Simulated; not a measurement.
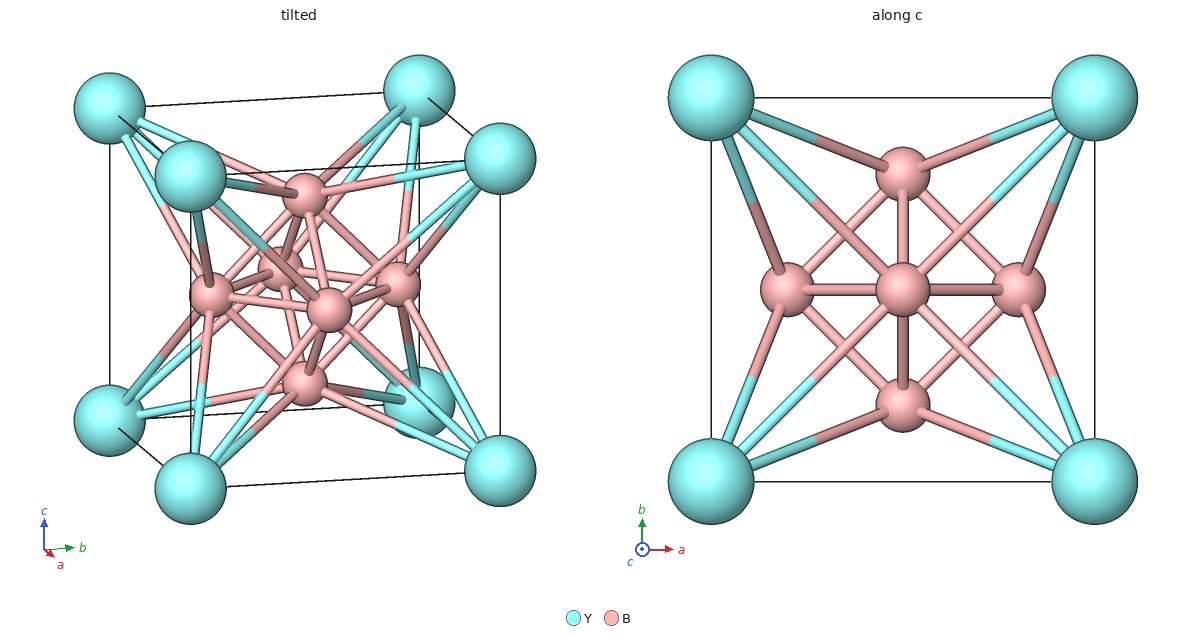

Crystal structure, ball-and-stick style, seen slightly off an axis and along the c axis. One conventional unit cell is framed, with atoms on its boundary repeated. Cell: a = 4.10 Å, b = 4.10 Å, c = 4.10 Å, α = 90.00°, β = 90.00°, γ = 90.00°.

The structure was taken from a structure as deposited in the Crystallography Open Database. Earlier steps of the study may have refined or changed the cell and positions. It went into a calculation with the program.

Q: State composition, symmetry and coordination.

A: Chemical formula YB6. The symmetry is that of Pm-3m (No. 221), on a primitive cubic lattice. The prototype is CaB₆ type. The cell has 7 atoms, namely 1 Y, 6 B. The neighbours of Y are 24 B at about 3.0 Å. About every B there are five B and four Y (about 1.6 to 1.7 Å to B, 3.0 Å to Y). The bonds build a three-dimensional framework.

Method used: DFT PBE, scalar-relativistic, plane waves, PAW. It ran with wavefunction cutoff 420 eV, a 10×10×10 grid in reciprocal space, Gaussian smearing of 0.1 eV, no spin polarisation.

Q: Classify it as metallic or gapped, with the value.

A: No gap: in this calculation bands cross the Fermi level.

Q: What charge does Bader's analysis assign to each element?

A: Y +1.86 e; B -0.31 e.

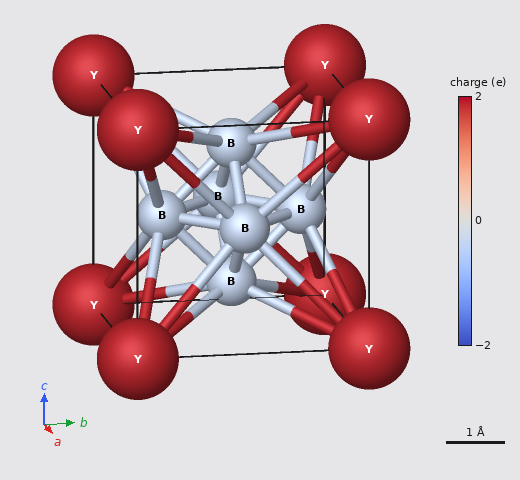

The atoms coloured by those charges. The run's cell of 7 atoms is drawn.

Q: Do the forces and the stress vanish for this geometry?

A: Yes. All forces vanish to within 0.01 eV/Å. The pressure is 0.0 GPa, close to zero.

Run time: the PBE single point behind this (7 atoms in its input) took 34 s on 2 threads of Arm Neoverse V1, with a peak memory of 0.42 GiB. The command was `dft run input.yaml --threads 2 --pin off --max-ram 5120MiB --backend cpu --events-out ev --progress --plain --runs-dir out`. The host was shared, so the time is rough. The program was a development build.
